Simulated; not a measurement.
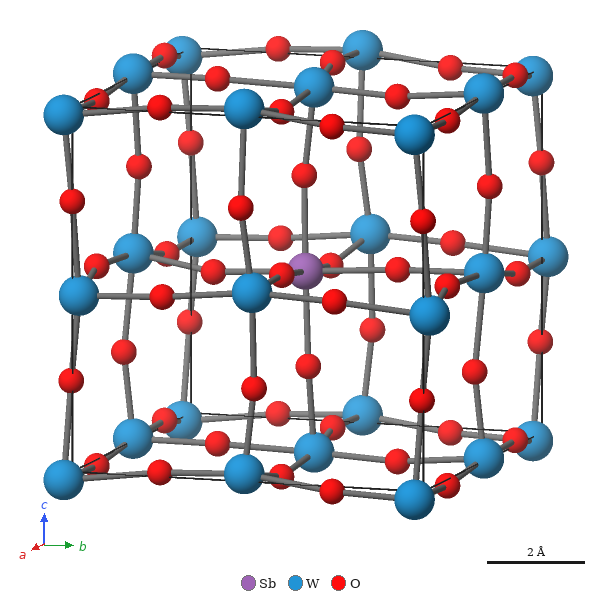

A ball-and-stick rendering, viewed slightly off an axis. The edges of the supercell are marked. The host is WO$_{3}$, in a cell of 32 sites, and the cell is neutral.

Q: Name the defect and give its surroundings.

A: Antimony on a tungsten site (a substitutional impurity). It is bonded to six O in an octahedral arrangement at about 2.0 Å.

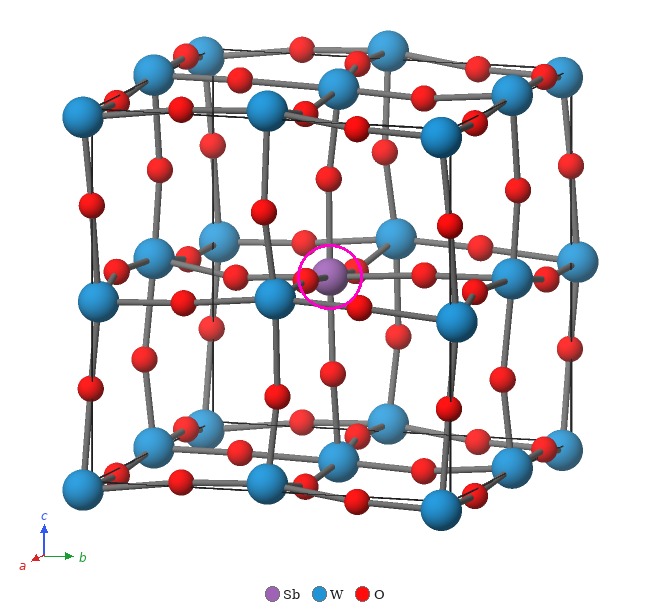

The same cell with a ring at the defect's site.

The atoms were relaxed in the host's cell with DFT PBE+U, scalar-relativistic, plane waves, PAW.

Timing: the PBE+U relaxation behind this took 9.9 min (wall time) on 4 threads of Intel Xeon Platinum 8488C (Sapphire Rapids). Shared machine; development build.
